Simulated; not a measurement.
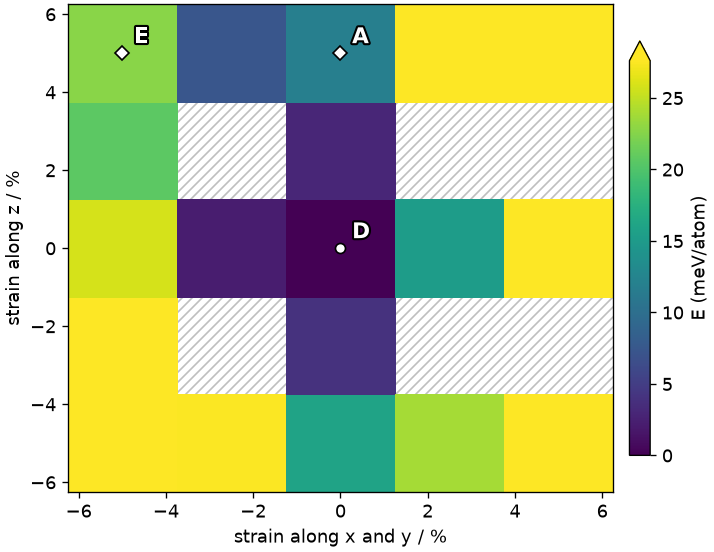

CsO (Immm, No. 71; 4 atoms in the cell). The cell is strained homogeneously, by one strain along x and y and another along z, with fractional coordinates fixed (x along [1 0 0], z along [0 0 1] of the conventional cell). Coordinates scanned: (1) strain along x and y; (2) strain along z. The scan uses a 5 × 5 grid. At 6 points there is no value. Points are written as (first, second). Energies: meV/atom, counted from the lowest grid point. The reference cell is the one listed in the database, not relaxed at this level. The calculation used DFT r2SCAN, scalar-relativistic, plane waves, PAW. Settings: cutoff 500 eV, k-mesh 8×8×8, gaussian smearing 0.05 eV, no spin polarisation.

In the figure: one coloured cell a grid point, one colour for all values above the top of the scale, hatched blanks where no value was computed, lettered points.

> Rank the lettered points by energy, lowest first.

D (0.0 meV/atom), A (11.8 meV/atom), E (22.7 meV/atom).
